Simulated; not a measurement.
Consider Cs2SnI6.

Space group Fm-3m.

Input file:

```
crystal:
  lattice:
    - [0.0, 5.8138, 5.8138]
    - [5.8138, 0.0, 5.8138]
    - [5.8138, 5.8138, 0.0]
  atoms:
    - { symbol: Cs, position: [0.25, 0.25, 0.25] }
    - { symbol: Cs, position: [0.75, 0.75, 0.75] }
    - { symbol: Sn, position: [0.0, 0.0, 0.0] }
    - { symbol: I, position: [0.75464, 0.24536, 0.24536] }
    - { symbol: I, position: [0.24536, 0.75464, 0.24536] }
    - { symbol: I, position: [0.24536, 0.75464, 0.75464] }
    - { symbol: I, position: [0.75464, 0.24536, 0.75464] }
    - { symbol: I, position: [0.24536, 0.24536, 0.75464] }
    - { symbol: I, position: [0.75464, 0.75464, 0.24536] }
basis:
  ecutwfc: 420
  fft_grid_basis: typed
kpoints:
  mp_grid: { grid: [6, 6, 6] }
hamiltonian:
  xc: pbe
  pseudopotentials: { kind: paw }
scf:
  occupations: { method: gaussian, width: 0.05 }
output:
  forces: true
  stress: true
  eigenvalues: true
  bader: true
  write_density: true
  volumetric_format: npy
  elf: true
```

Launched as:

```sh
dft run input.yaml --threads 1 --pin off --max-ram 3072MiB --backend cpu --events-out ev --progress --plain --runs-dir out
```

The picture shows the conventional cell (a = 11.63 Å, b = 11.63 Å, c = 11.63 Å, α = 90.00°, β = 90.00°, γ = 90.00°).

These are results of DFT PBE, scalar-relativistic, plane waves, PAW, not measurements.

Question: Predict the deformation density (crystal less neutral atoms): where will charge gather?

Answer: I–Sn (2.85 Å): Δρ is +0.07 e/Å³ at the midpoint.
Over the whole cell, outside the masked cores, the largest gain, 0.07 e/Å³, lies 1.3 Å from an iodine nucleus and 1.6 Å from a tin one, and the largest loss lies at the edge of the masked core of Sn.
The rearranged charge, half the integral of |Δρ|, is about 0.16 e an atom.
Bader charges: Cs +0.83, Sn +1.23 and I −0.48 e.

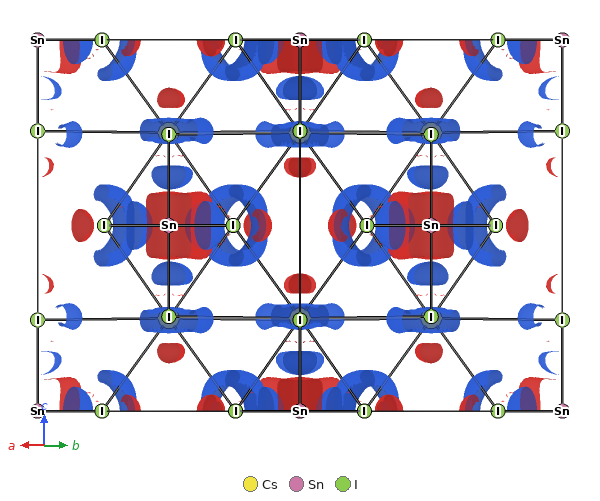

Computed deformation density: blue surfaces at +0.02 and red ones at −0.02 e/Å³, in the conventional cell seen along [110] (the regions close to the nuclei are left out).

Cores are masked to 1.0 Å (Cs), 0.9 Å (Sn) and 0.9 Å (I).

The plotted fields are those of the smooth pseudo-waves, so they aren't physical inside the PAW spheres.

Cost: the run behind this (9 atoms in its input) took 2.3 min on one thread of Arm Neoverse N1, with a peak memory of 0.82 GiB. The host was shared, so the time is rough. The program was a development build.
